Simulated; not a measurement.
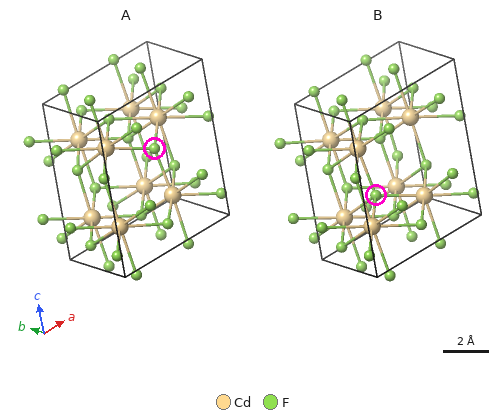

The two relaxed end points of a path for a defect cell of composition Cd₈F₁₅ with an F vacancy (23 atoms in the cell). A ball-and-stick model of the reduced simulation cell (origin moved), seen slightly off an axis. The moving atom is ringed, with any periodic copies. Lengths and directions refer to the drawn axes. Bonds to atoms that aren't drawn are left out.

Level of theory: DFT, PAW plane waves, PBE.

Run with plane-wave cutoff 420 eV; k-point mesh 2 × 2 × 2; Gaussian smearing 0.1 eV; 5 movable images; climbing image; force threshold 0.05 eV/Å; iteration limit 40.

Start:
```xyz
23
Lattice="0.0000 5.3942 5.3942 5.3942 0.0000 5.3942 5.3942 5.3942 0.0000" Properties=species:S:1:pos:R:3 pbc="T T T"
Cd   10.7844    5.3956    5.3961
F     1.3407    1.3431    1.3439
F     4.1398    4.0402    4.0411
Cd    2.7146    8.0713    5.4032
F     4.0495    4.0509    1.3439
F     6.7465    6.6440    4.0409
Cd    2.7143    5.4024    8.0723
F     4.0495    1.3431    4.0516
F     6.7466    4.0399    6.6440
Cd    5.3847    8.0727    8.0734
F     9.4430    6.7368    6.7375
Cd   10.7843    8.0782    8.0787
F     1.3506    4.0394    4.0395
F     4.0494    6.7371    6.7380
Cd    8.1018    5.3956    8.0788
F     4.0496    6.7372    4.0294
F     6.7468    9.4344    6.8289
Cd    8.1016    8.0783    5.3962
F     4.0496    4.0287    6.7381
F     6.7468    6.8285    9.4353
Cd    5.3837    5.4021    5.4028
F     6.7570    6.7372    6.7381
F     9.3493    9.4342    9.4350
```

End:
```
CELL_PARAMETERS angstrom
0.00000 5.39421 5.39421
5.39421 0.00000 5.39421
5.39421 5.39421 0.00000
ATOMIC_POSITIONS crystal
Cd 0.99933 0.00104 0.99818
F 0.13221 0.13357 0.11678
F 0.37276 0.37423 0.37617
Cd 0.99929 0.00107 0.50089
F 0.12371 0.12534 0.62515
F 0.13236 0.61688 0.63346
Cd 0.99529 0.50147 0.00135
F 0.13210 0.61708 0.11687
F 0.37276 0.87640 0.37616
Cd 0.99931 0.49835 0.50091
F 0.37281 0.87637 0.87400
Cd 0.49999 0.99641 0.00151
F 0.61517 0.13391 0.11651
F 0.87481 0.37432 0.37612
Cd 0.49663 0.00103 0.50089
F 0.61487 0.13427 0.63398
F 0.87481 0.37435 0.87409
Cd 0.49995 0.50161 0.00144
F 0.62392 0.62526 0.12500
F 0.87326 0.87549 0.37551
Cd 0.50003 0.50175 0.49606
F 0.61501 0.61654 0.63384
F 0.87479 0.87631 0.87409
```

Q: Predict the minimum-energy path and its barrier.

A: The two ends have the same energy, and the highest point, image 3, lies 0.41 eV above the start. It is a vacancy jump: a nearby atom moves into the empty site and leaves its own site empty. An F atom travels furthest, 2.51 Å from end to end, along [−1 1 −1], on a straight line. At the highest image its nearest neighbour (Cd) is 2.10 Å away, against 2.29 Å at the start, and the surrounding atoms stand up to 0.17 Å off the mean of their end positions. The band converged in 4 iterations. The largest component of the band force went from 2.7 to 0.033 eV/Å. The climbing image converged on the top of the path. Its curvatures weren't checked.

Energies of the converged images:

```csv
image,path (Å),E (eV)
0,0.00,0.000
1,0.45,0.088
2,0.89,0.302
3,1.34,0.406
4,1.78,0.301
5,2.23,0.087
6,2.67,0.000
```

The geometry at the top of the path:

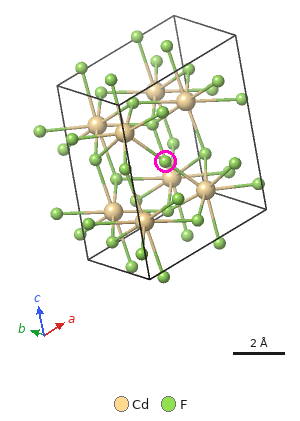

Limits of the set-up: the cell has an odd number of electrons but was run without spin polarisation; the k-point mesh may be coarse for a cell with partly filled bands; the periodic images lie only 7.6 Å apart, so the values are limited by the cell's size.

Cost: 3.2 min on 4 threads of Intel(R) Xeon(R) Platinum 8488C (Sapphire Rapids), on a shared host, peak memory 2.5 GiB.
